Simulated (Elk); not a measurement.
**A series of single points on CdO**

System: CdO (Fm-3m, 2 atoms in the cell).
Method: Kohn-Sham DFT of a periodic cell, LDA, APW+lo converged, no spin polarisation (Elk 11.2.3 (patched build)).

The 7 runs differ only in the geometry, by an even scaling of the cell at fixed fractional positions. The structure derives from an entry of the Crystallography Open Database.

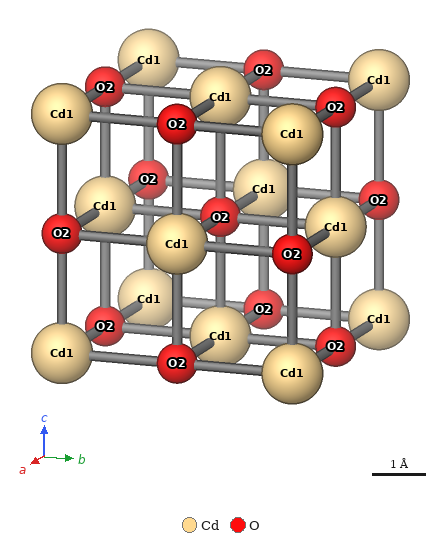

Figure 1. The structure of run 4 (ball-and-stick view of the cell 4 times as large as that of the calculation, set on its symmetry axes, seen slightly off an axis; atoms are numbered from 1 in the order of the input). An atom can appear more than once, as a periodic image.

**Input of run 4**
```
tasks
  0

xctype
  3

rgkmax
  10.0

gmaxvr
  20.0

lmaxapw
  10

lmaxo
  8

nrmtscf
  1.5

nxlo
  2

lorbcnd
  .true.

nempty
  8

epspot
  1e-06

epsengy
  1e-05

maxscl
  120

stype
  3

swidth
  0.001837466

tforce
  .true.

sppath
  './'

avec
  0.00000000000 4.43991152981 4.43991152981
  4.43991152981 0.00000000000 4.43991152981
  4.43991152981 4.43991152981 0.00000000000

atoms
  2
  'Cd.in'
  1
  0.0000000000 0.0000000000 0.0000000000   0.000 0.000 0.000
  'O.in'
  1
  0.5000000000 0.5000000000 0.5000000000   0.000 0.000 0.000

ngridk
  10 10 10
```

Command:
```bash
OMP_NUM_THREADS=2 elk
```

Lattice vectors (Å) and fractional positions of run 4:
```
   0.000000    2.349500    2.349500
   2.349500    0.000000    2.349500
   2.349500    2.349500    0.000000
Cd  0.000000  0.000000  0.000000
O   0.500000  0.500000  0.500000
```

Run 3 differs from it as follows:
```diff
-  0.00000000000 4.43991152981 4.43991152981
-  4.43991152981 0.00000000000 4.43991152981
-  4.43991152981 4.43991152981 0.00000000000
+  0.00000000000 4.41011256800 4.41011256800
+  4.41011256800 0.00000000000 4.41011256800
+  4.41011256800 4.41011256800 0.00000000000
```

**Results, with one run withheld**

| run | volume per atom (Å³) | free energy per atom, from the lowest run given (meV) |
| --- | --- | --- |
| 1 | 12.191 | 2.54 |
| 2 | 12.451 | 0.00 |
| 3 | 12.710 | ? |
| 4 | 12.970 | 10.67 |
| 5 | 13.229 | 22.70 |
| 6 | 13.488 | 38.53 |
| 7 | 13.748 | 57.74 |

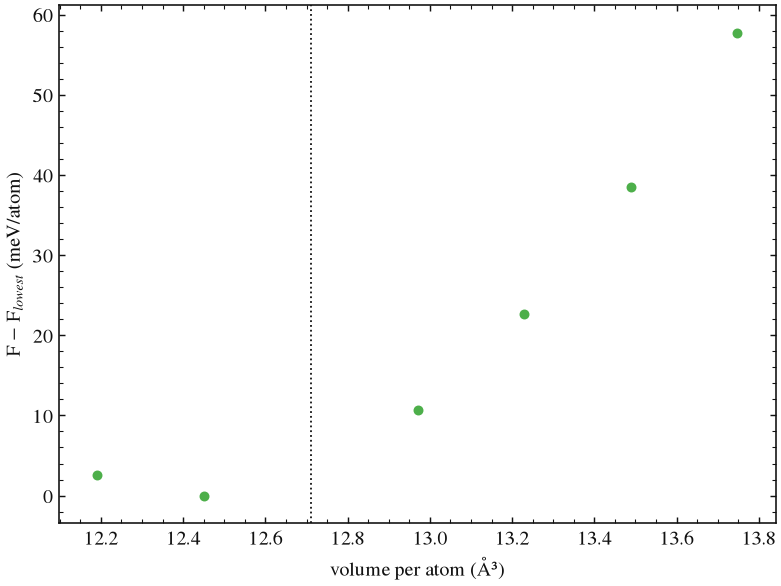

Figure 2. Free energy per atom of the runs given; the dotted line marks run 3.

What should run 3 give?

A cubic polynomial in V^(−2/3) (the Birch–Murnaghan form), fitted to the 6 runs given, misses them by at most 0.02 meV per atom. With x = V^(−2/3) − 0.18093 Å⁻², it reads F = 11.612 − 4311.4 x + 3.9465e+05 x² + 9.1226e+05 x³ (meV per atom). At run 3 it gives 2.90 meV per atom, and the run itself gives 2.92. The fit has its minimum at 12.437 Å³ per atom, where V d²F/dV² gives 163 GPa: the bulk modulus at this level, since symmetry fixes the shape and the positions.

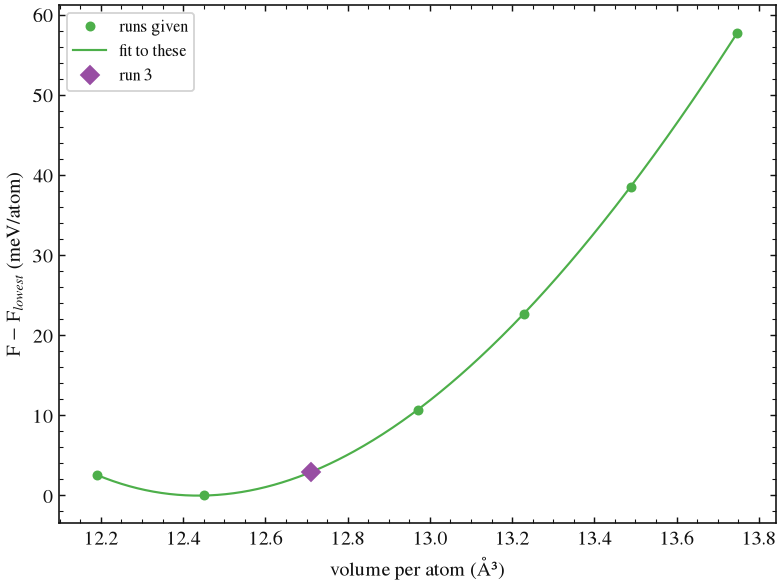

Figure 3. The fit and the withheld run.

**End of the output (run 3)**
```
[...]

Charges :
 core                        :    32.00000000
 valence                     :    24.00000000
 interstitial                :    2.346870363
 muffin-tins (core leakage)
  species : 1 (Cd)
   atom 1                    :    46.31805672     (  0.5590181915E-03)
  species : 2 (O)
   atom 1                    :    7.335072916     ( -0.9096161890E-06)
 total in muffin-tins        :    53.65312964
 total calculated charge     :    55.99931702
 total charge                :    56.00000000
 error                       :   0.6829773624E-03

┌──────────────────────────────┐
│ Self-consistent loop stopped │
└──────────────────────────────┘

Warning : core states of species 1 leak from the muffin-tin :   0.5590181915E-03

Wrote STATE.OUT

Forces :
 species :    1 (Cd)
  atom :    1
   Hellmann-Feynman          :    -0.00000000    0.00000000   -0.00000000
   IBS                       :     0.00000000   -0.00000000    0.00000000
   total force               :     0.00000000   -0.00000000    0.00000000
   total magnitude           :     0.00000000
 species :    2 (O)
  atom :    1
   Hellmann-Feynman          :    -0.00000000   -0.00000000   -0.00000000
   IBS                       :     0.00000000    0.00000000    0.00000000
   total force               :    -0.00000000    0.00000000   -0.00000000
   total magnitude           :     0.00000000
```

The program warns: core states of species 1 leak from the muffin-tin.

Timing: 7 timed runs behind this (LDA equation of state; inputs of 2 atoms) needed 46 to 51 s of wall time each (median 49 s), on 2 threads of Arm Neoverse V1. The hosts were shared with other jobs, which can slow a run.
